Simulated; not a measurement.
## Electronic structure of AlPO4 in real space

```
Al P O
1.0
     5.12238   -0.02220   -0.01699
    -0.52604   12.61993    0.04779
    -0.38372   -5.86159   11.24644
Al P O
6 6 24
Direct
  0.30580 0.07802 0.15667
  0.69420 0.92198 0.84333
  0.29152 0.63283 0.98478
  0.70848 0.36717 0.01522
  0.30148 0.12040 0.64362
  0.69852 0.87960 0.35638
  0.18863 0.83867 0.92487
  0.81137 0.16133 0.07513
  0.22267 0.02498 0.36808
  0.77733 0.97502 0.63192
  0.19551 0.35374 0.87074
  0.80449 0.64626 0.12926
  0.27177 0.09811 0.30074
  0.72823 0.90189 0.69926
  0.23718 0.71194 0.90467
  0.76282 0.28806 0.09533
  0.23753 0.92554 0.05868
  0.76247 0.07446 0.94132
  0.62892 0.12406 0.14855
  0.37108 0.87594 0.85145
  0.90320 0.83881 0.88328
  0.09680 0.16119 0.11672
  0.29350 0.10822 0.50045
  0.70650 0.89178 0.49955
  0.23879 0.48106 0.88484
  0.76121 0.51894 0.11516
  0.93144 0.98110 0.34838
  0.06856 0.01890 0.65162
  0.60901 0.08426 0.67775
  0.39099 0.91574 0.32225
  0.61739 0.66511 0.04226
  0.38261 0.33489 0.95774
  0.91214 0.33087 0.89638
  0.08786 0.66913 0.10362
  0.24461 0.26714 0.74166
  0.75539 0.73286 0.25834
```

Space group P-1; a cell that goes back to a database of computed crystals (as listed there, or changed since), not necessarily the ambient phase.

The calculation used an electronic-structure code, DFT PBE+D3(BJ), scalar-relativistic, plane waves, PAW.

In a PAW calculation such maps are meaningful between the atoms, not at the nuclei.

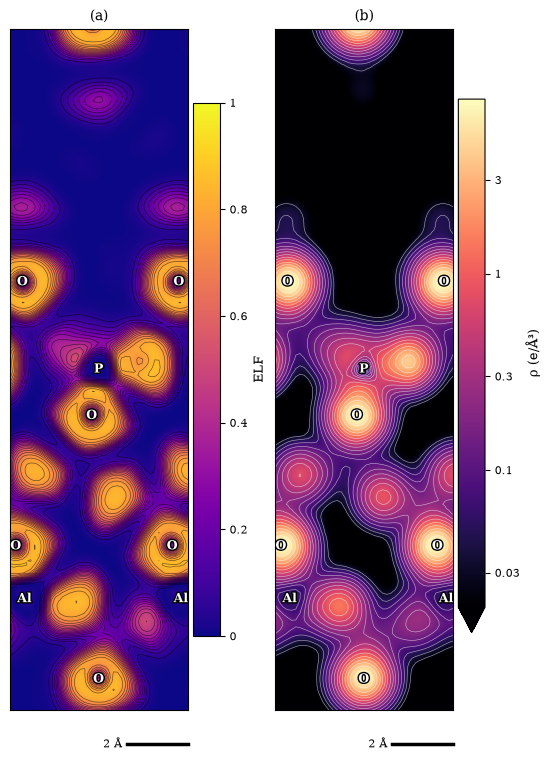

Figure 1. (a) electron localisation function; (b) valence charge density (pseudo) on the (011) plane of the conventional cell.

> Describe what can be read from this map.

Atoms in the plane: Al, P and O. Atoms just off the plane (O, 0.4 Å away) can leave unmarked features too. P–O (1.54 Å): ρ is about 1.7 e/Å³ halfway; the ELF peaks at about 0.85 between the atoms, as expected for a polar covalent bond. Al–O (1.75 Å): the density is about 0.77 e/Å³ at the midpoint; the ELF peaks at about 0.85 in the valence shell of O, 0.6 Å from its nucleus, and is about 0.85 at the midpoint. The density dies away to nearly zero in the voids. The ELF also peaks beside O, away from the bonds: lone-pair regions.

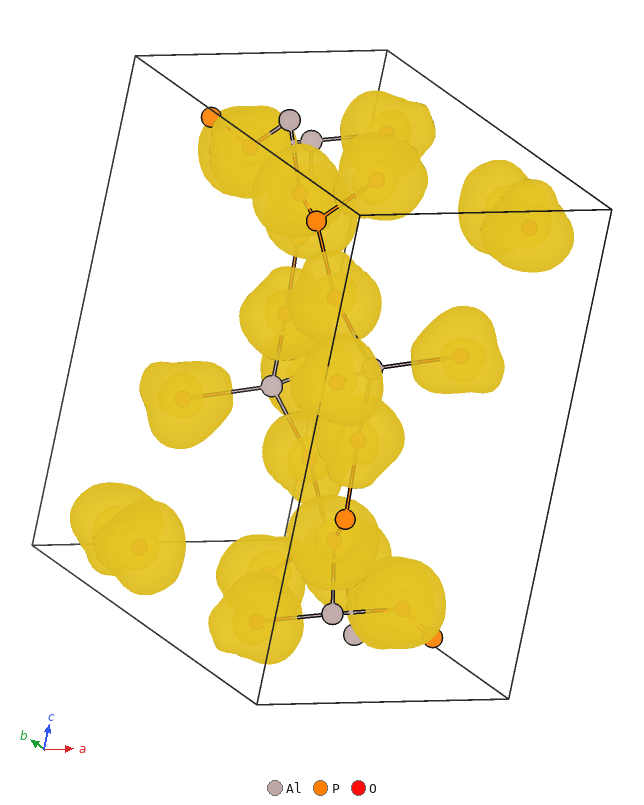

Figure 2. Isosurface of the ELF at 0.75 (yellow), seen slightly off an axis. Only the valence region is drawn (cores and ρ < 0.01 e/Å³ removed). Sticks mark near contacts.

> What do the ELF domains correspond to?

The ELF exceeds this value in 24 regions on O in which the atom's valence shell and bonds are merged, counted in one cell of 36 atoms. Any copies at cell faces, edges or corners count once. Profiles from the grid: P–O (1.53 Å): the ELF peaks at about 0.85 between the atoms: a polar covalent bond. Al–O (1.74 Å): the ELF peaks at about 0.85 in the valence shell of O, 0.7 Å from its nucleus, and is about 0.80 at the midpoint.

> Metal or insulator at this level of theory?

It is gapped, with a Kohn–Sham gap of 5.7 eV at the computed k-points (the band edges may lie off the mesh, which would make the gap smaller).

Cost: the PBE+D3(BJ) cell relaxation behind this (36 atoms in its input) took 63 s of wall time on 8 threads of Arm Neoverse N1, with a peak memory of 4.3 GiB. Launch command: `dft run input.yaml --threads 8 --pin off --max-ram 16384MiB --backend cpu --events-out ev --progress --plain --runs-dir out`. The host was shared, so the time is rough. The program was a development build.
